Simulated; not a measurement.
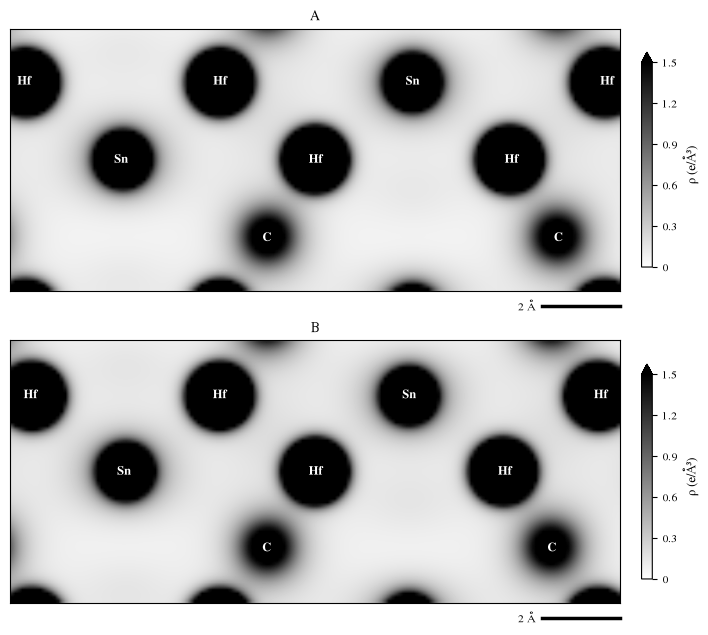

Hf₂SnC. The valence pseudo-density of two cells that differ in size, on the (110) plane of each (indices in the axes of the calculation cell), at one length scale and on one colour scale: A has 19.1 Å³ an atom and B 17.8.

Computed with DFT r2SCAN, scalar-relativistic, plane waves, PAW.

In a PAW calculation such maps are meaningful between the atoms, not at the nuclei.

The larger cell:

```cif
data_structure
_symmetry_space_group_name_H-M 'P 1'
_symmetry_Int_Tables_number 1
_cell_length_a 3.4456
_cell_length_b 3.4456
_cell_length_c 14.8282
_cell_angle_alpha 90.000
_cell_angle_beta 90.000
_cell_angle_gamma 120.000
_cell_volume 152.45
loop_
_atom_site_label
_atom_site_type_symbol
_atom_site_fract_x
_atom_site_fract_y
_atom_site_fract_z
_atom_site_occupancy
Hf1 Hf 0.33333 0.66667 0.08194 1
Hf2 Hf 0.66667 0.33333 0.58194 1
Hf3 Hf 0.66667 0.33333 0.91806 1
Hf4 Hf 0.33333 0.66667 0.41806 1
Sn1 Sn 0.33333 0.66667 0.75000 1
Sn2 Sn 0.66667 0.33333 0.25000 1
C1 C 0.00000 0.00000 0.00000 1
C2 C 0.00000 0.00000 0.50000 1
```

The smaller cell: a = 3.371 Å, b = 3.371 Å, c = 14.509 Å, α = 90.00°, β = 90.00°, γ = 120.00°.

What changes from the larger cell to the smaller?

Answer. From the larger cell to the smaller, Hf–Hf goes from 3.14 to 3.12 Å; Hf–Sn goes from 3.19 to 3.10 Å, and the density at its midpoint from 0.19 to 0.21 e/Å³; Hf–C goes from 2.33 to 2.30 Å, and the density at its midpoint from 0.48 to 0.51 e/Å³; the pressure goes from −11 to −4.1 GPa.

Cost: of two timed runs behind this (r2SCAN fixed-volume relaxation; inputs of 8 atoms), the shorter needed 2.4 min of wall time and the longer 2.5 min, on 4 threads of Intel Xeon at 2.7 GHz. Launch command: `dft run input.yaml --threads 4 --pin off --max-ram 10240MiB --backend cpu --events-out ev --progress --plain --runs-dir out`. The hosts were shared with other jobs. The program was a development build.
